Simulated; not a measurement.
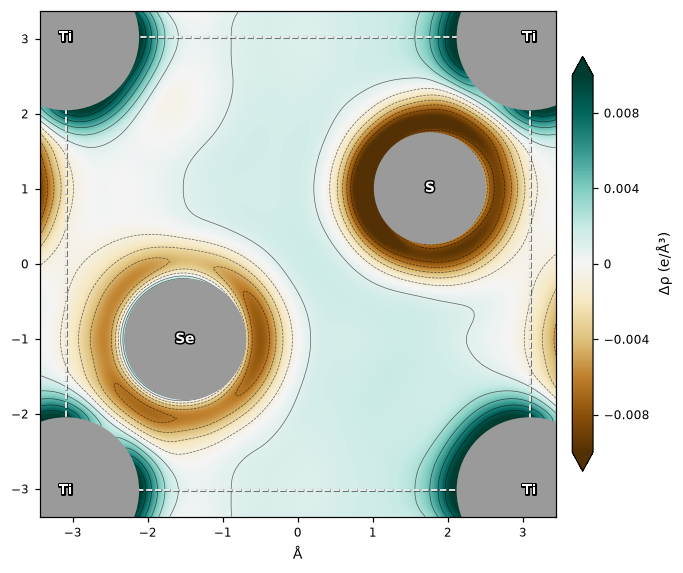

TiSeS: difference of two self-consistent densities at the same geometry, ρ(LDA) − ρ(PBE), on the (110) plane of the conventional cell. Grey discs cover the cores, where the PAW densities can't be compared. Cores are masked to 1.0 Å (Ti), 0.8 Å (Se) and 0.7 Å (S).

Space group P3m1. The cell comes from a database of computed structures, not from a measurement.

Both runs: unnamed code, scalar-relativistic, plane waves and PAW, same cutoff, k-points and PAW files (made with PBE).

What differs between the two levels of theory?

Against PBE, and outside the masked cores, the largest gain lies at the edge of the masked core of Ti, and the largest loss lies at the edge of the masked core of S.
- Bader charges are Ti +1.67, Se −0.75 and S −0.92 e with PBE and Ti +1.58, Se −0.71 and S −0.88 e with LDA.
- At this volume the pressure is 1 GPa with PBE and −5 GPa with LDA.

Run times: 60 s (LDA) and 74 s (base cell), on 1 thread of Arm Neoverse N1, on a shared host.
